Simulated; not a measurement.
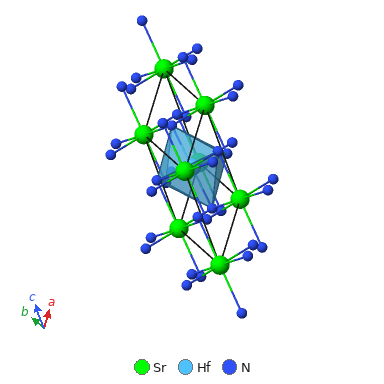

System: SrHfN₂, space group R-3m (No. 166). The picture shows the cell.

Structure:
```yaml
crystal:
  lattice:
    - [1.67060, 0.96452, 5.90375]
    - [-1.67060, 0.96452, 5.90375]
    - [0.00000, -1.92904, 5.90375]
  atoms:
    - { symbol: Sr, position: [0.00000, 0.00000, 0.00000] }
    - { symbol: Hf, position: [0.50000, 0.50000, 0.50000] }
    - { symbol: N, position: [0.23280, 0.23280, 0.23280] }
    - { symbol: N, position: [0.76720, 0.76720, 0.76720] }
```

Computed with an electronic-structure code: Born effective charges by linear response at the zone centre, in units of the proton charge, Cartesian axes of the given cell; DFT, PBE, plane waves, PAW. Level: PBE, no spin polarisation.

periodic directions 3; potentials PAW; wave cutoff 420 eV; k mesh 8×8×8.

What does the calculation give for the mean Born effective charge of each atom? The cases: Sr; Hf; N 1; N 2.

The largest in size is that of Hf, 5.48 e, and the charges add up to 0.00 e. Hf is the most anisotropic: its diagonal components run from 3.49 to 6.47 e. The Born charge xx, in e, is 2.579 for Sr, 6.472 for Hf, −4.526 for N 1 and −4.526 for N 2. The Born charge zz, in e, is 4.308 for Sr, 3.489 for Hf, −3.899 for N 1 and −3.899 for N 2.

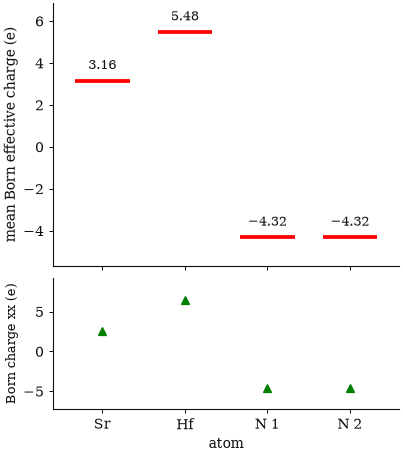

Run time: the run behind this (4 atoms in its input) took 2.7 min of wall time on 2 threads of Arm Neoverse V2, with a peak memory of 1.7 GiB. Launch command: `dft run input.yaml --threads 2 --pin off --max-ram 2211MiB --backend cpu --events-out ev --progress --plain --runs-dir out`. The host was shared, so the time is rough. The program was a development build.
